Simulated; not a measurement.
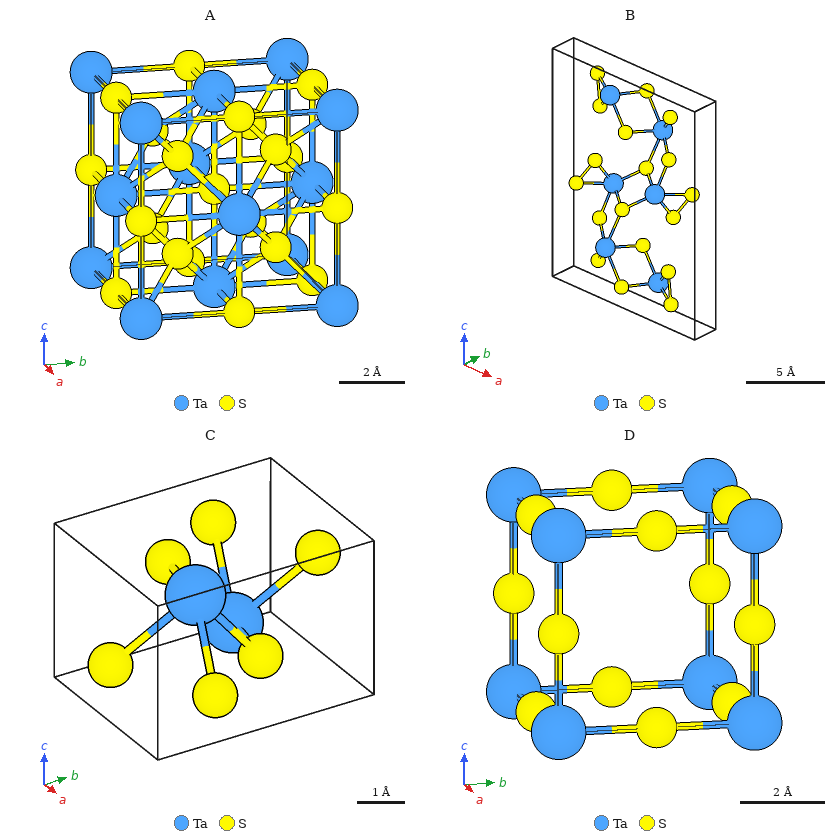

Four structures of TaS₃, each relaxed to rest (conventional cells in solid outline, small ones repeated, each panel with its own scale). Method: DFT PBE, scalar-relativistic, plane waves, PAW, without spin polarisation.

Name the structure in each panel.

Answer. A: D0₃ (BiF₃ or Fe₃Al type), Fm-3m; B: 24 atoms a cell on a primitive monoclinic lattice, P2_1/m; C: 8 atoms a cell on a primitive hexagonal lattice, P6_3/m; D: ReO₃ type, Pm-3m.

Rank them by energy, lowest first.

Answer. B, then C (+227 meV/atom), D (+403 meV/atom) and A (+949 meV/atom), energies at zero smearing.

Collect the results in a table.

Answer.
| panel | structure | E − E(lowest) (meV/atom) | volume (Å³/atom) | gap (eV) |
| --- | --- | --- | --- | --- |
| B | P2_1/m | 0 | 21.2 | metal |
| C | P6_3/m | 227 | 17.9 | metal |
| D | Pm-3m | 403 | 27.5 | metal |
| A | Fm-3m | 949 | 15.2 | metal |

Some of these may be structure types tried for this composition rather than known phases, and the most stable form need not be among them. Gaps are taken on the k-mesh, the band path or extra points of each run.

Timing: 4 timed runs behind this (PBE cell relaxation; inputs of 4 to 24 atoms) needed 31 s to 15 min of wall time each, on 1 to 4 threads of Arm Neoverse V1 or Arm Neoverse V2. The hosts were shared with other jobs. The program was a development build.
